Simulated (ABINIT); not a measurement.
**Run report: NbAl$_{3}$, geometry relaxation**

NbAl$_{3}$ (I4/mmm, 4 atoms in the cell), computed with Kohn-Sham DFT of a periodic cell, PBE with D3(BJ), JTH PAW PBE v2.0, no spin polarisation (ABINIT 10.8.3).

The structure derives from a Materials Project entry. The input holds or restrains some coordinates.

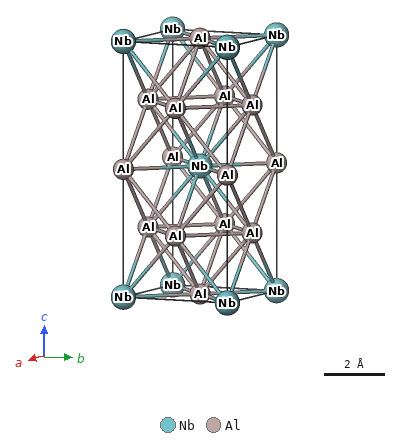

*The input geometry (ball-and-stick view of the cell 2 times as large as that of the calculation, set on its symmetry axes, seen at an oblique angle).*

Near neighbours in the crystal (not all of them lie inside the picture): Nb has 12 Al at 2.71 to 2.88 Å; Al has 8 Al at 2.71 to 2.88 Å and 4 Nb at 2.71 to 2.88 Å.

## The input
```python
import json, os
import numpy as np
from ase.constraints import FixSymmetry
from ase.optimize import BFGS
from ase.filters import FrechetCellFilter
from ase.units import GPa
from ase.calculators.mixing import SumCalculator
from dftd3.ase import DFTD3
from ase.calculators.abinit import Abinit, AbinitProfile
from ase import Atoms

atoms = Atoms(['Nb', 'Al', 'Al', 'Al'],
              cell=[[-1.9169829227, 1.9169829227, 4.2924503537], [1.9169829227, -1.9169829227, 4.2924503537], [1.9169829227, 1.9169829227, -4.2924503537]],
              scaled_positions=[[0.0, 0.0, 0.0], [0.25, 0.75, 0.5], [0.75, 0.25, 0.5], [0.5, 0.5, 0.0]],
              pbc=True)

profile = AbinitProfile(command='abinit', pp_paths=[os.path.abspath('pseudos')])
params = dict(
    pps='pawxml', xc='PBE',
    chksymtnons=0,
    tolsym=1e-05,
    ecut=435.3822,
    pawecutdg=870.7644,
    pawxcdev=0,
    kptopt=1,
    ngkpt=[6, 6, 6],
    nshiftk=1,
    shiftk=[0.0, 0.0, 0.0],
    ixc=11,
    nband=15,
    occopt=3,
    tsmear=0.05,
    nstep=100,
    tolvrs=1e-09,
    prtwf=0,
    prtden=0,
    ecutsm=0.5,
)

atoms.calc = SumCalculator([Abinit(profile=profile, directory='run', **params), DFTD3(method='pbe', damping='d3bj')])
atoms.set_constraint(FixSymmetry(atoms, symprec=1e-4))
opt = BFGS(FrechetCellFilter(atoms), trajectory='opt.traj')
converged = opt.run(fmax=0.05, steps=30)
print('converged', converged)
print('cell (A)', np.round(atoms.cell[:], 5).tolist())
energy = atoms.get_potential_energy()
forces = atoms.get_forces()
stress = atoms.get_stress()
print(f'energy {energy:.6f} eV')
print('forces (eV/A)')
print(np.round(forces, 5))
print('stress (GPa, Voigt, tension positive)', np.round(stress / GPa, 4))
json.dump(dict(energy=energy, forces=forces.tolist(), stress=stress.tolist(), cell=atoms.cell.tolist(), frac=atoms.get_scaled_positions(wrap=False).tolist()), open('results.json', 'w'))
```

## File abinit.in
```
chksymtnons 0
ecut 435.3822 eV
ecutsm 0.5
ixc 11
kptopt 1
natom 4
nband 15
ngkpt
6 6 6
nshiftk 1
nsppol 1
nstep 100
occopt 3
pawecutdg 870.7644 eV
pawxcdev 0
prtden 0
prtwf 0
shiftk
0.0 0.0 0.0
tolsym 1e-05
tolvrs 1e-09
tsmear 0.05 eV
#Definition of the unit cell
acell
1.00000000000000 1.00000000000000 1.00000000000000 Angstrom
rprim
-1.90271105309927 1.90271105309927 4.25962067484099
1.90271105309927 -1.90271105309927 4.25962067484099
1.90271105309927 1.90271105309927 -4.25962067484099
chkprim 0 # Allow non-primitive cells
#Definition of the atom types
ntypat 2
znucl 13 41
#Enumerate different atomic species
typat
 2 1 1 1
pseudos "./pseudos/Al.GGA_PBE-JTH.xml,
./pseudos/Nb.GGA_PBE-JTH.xml"
#Definition of the atoms
xcart
0.00000000000000 0.00000000000000 0.00000000000000
3.59560278696038 -0.00000000000000 4.02475823770107
0.00000000000000 3.59560278696038 4.02475823770107
0.00000000000000 0.00000000000000 8.04951647540215
chkexit 1 # abinit.exit file in the running directory terminates after the current SCF
```

Launched with:
```bash
python run.py
```

## Log
```
Step          Energy          fmax
BFGS:    0    -1740.837955        0.289199
BFGS:    1    -1740.841630        0.251681
BFGS:    2    -1740.851215        0.011037
converged True
cell (A) [[-1.90271, 1.90271, 4.25962], [1.90271, -1.90271, 4.25962], [1.90271, 1.90271, -4.25962]]
energy -1740.851215 eV
forces (eV/A)
[[ 0.  0.  0.]
 [-0. -0.  0.]
 [-0.  0. -0.]
 [ 0.  0.  0.]]
stress (GPa, Voigt, tension positive) [-0.1147 -0.1147  0.0828 -0.     -0.     -0.    ]
```

## Trajectory as extended XYZ (Å, eV, eV/Å), 3 frames, from step=0 to step=2
```
4
Lattice="-1.9170 1.9170 4.2924 1.9170 -1.9170 4.2924 1.9170 1.9170 -4.2924" Properties=species:S:1:pos:R:3:forces:R:3 step=0 energy=-1740.83795
Nb    0.0000    0.0000    0.0000    0.0000   0.0000   0.0000
Al    1.9170    0.0000    2.1462    0.0000   0.0000   0.0000
Al    0.0000    1.9170    2.1462    0.0000   0.0000   0.0000
Al    0.0000    0.0000    4.2924    0.0000   0.0000   0.0000
4
Lattice="-1.9150 1.9150 4.2880 1.9150 -1.9150 4.2880 1.9150 1.9150 -4.2880" Properties=species:S:1:pos:R:3:forces:R:3 step=1 energy=-1740.84163
Nb    0.0000    0.0000    0.0000    0.0000   0.0000   0.0000
Al    1.9150    0.0000    2.1440    0.0000   0.0000   0.0000
Al    0.0000    1.9150    2.1440    0.0000   0.0000   0.0000
Al    0.0000    0.0000    4.2880    0.0000   0.0000   0.0000
4
Lattice="-1.9027 1.9027 4.2596 1.9027 -1.9027 4.2596 1.9027 1.9027 -4.2596" Properties=species:S:1:pos:R:3:forces:R:3 step=2 energy=-1740.85121
Nb    0.0000    0.0000    0.0000    0.0000   0.0000   0.0000
Al    1.9027    0.0000    2.1298    0.0000   0.0000   0.0000
Al    0.0000    1.9027    2.1298    0.0000   0.0000   0.0000
Al    0.0000    0.0000    4.2596    0.0000   0.0000   0.0000
```

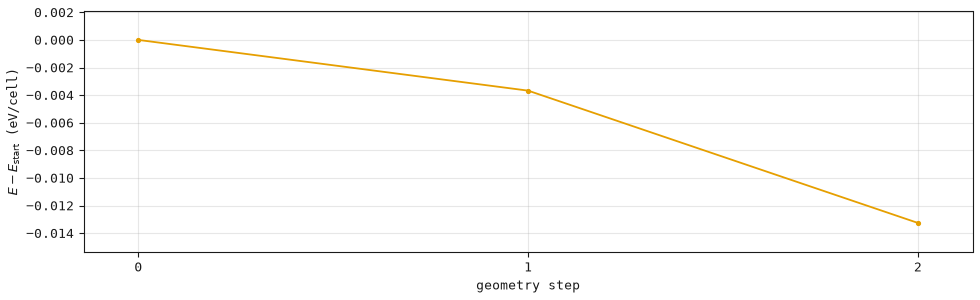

*Progress of the restrained relaxation, step by step (steps are counted from 0).*

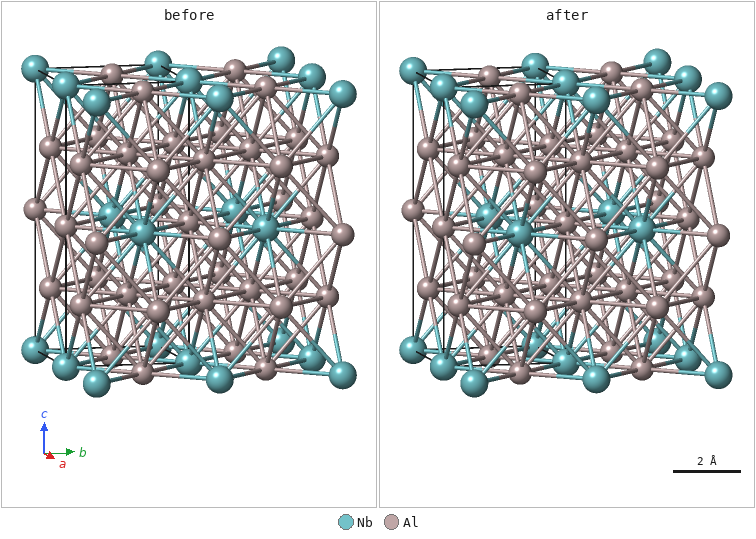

*Before (left) and after (right) the restrained relaxation, at one scale (ball-and-stick view of the cell 2 times as large as that of the calculation, set on its symmetry axes, repeated 2 × 2 × 1, seen slightly off an axis).*

After 2 geometry steps the energy has fallen by 13.3 meV per cell of the calculation. All forces vanish by symmetry, so only the cell relaxes. No atom moves by more than 0.005 Å relative to the cell. The volume changes by −2.2 %, with a = b 3.834 → 3.805 Å (−0.7 %), c 8.585 → 8.519 Å (−0.8 %). Distances before and after: Al2–Al4 2.878 → 2.856 Å, Nb1–Al2 2.878 → 2.856 Å, Nb1–Al4 2.711 → 2.691 Å, Al2–Al3 2.711 → 2.691 Å. The space group stays I4/mmm (No. 139). (Atoms are counted from 1 in the order of the input.)

## Results in brief

```tsv
quantity	value
outcome	converged under the restraints of the input
space group (tolerance 0.01 Å)	I4/mmm (139)
electrons treated	22
free energy	−1740.8513 eV
dispersion energy	−1.8641 eV
Fermi energy	11.309 eV
gap on the k-point mesh	none (metallic)
pressure	0.05 GPa
final volume	61.68 Å³
largest force (length of the vector) at the end, held atoms and coordinates included	under 0.001 eV/Å
final cell	a = 5.038 Å, b = 5.038 Å, c = 5.038 Å, α = 135.62°, β = 135.62°, γ = 64.56°
hardware	1 thread of Intel Xeon @ 2.90GHz (Ice Lake), 192 GiB of memory available, shared host
wall time	82 s
peak memory	0.13 GiB
```
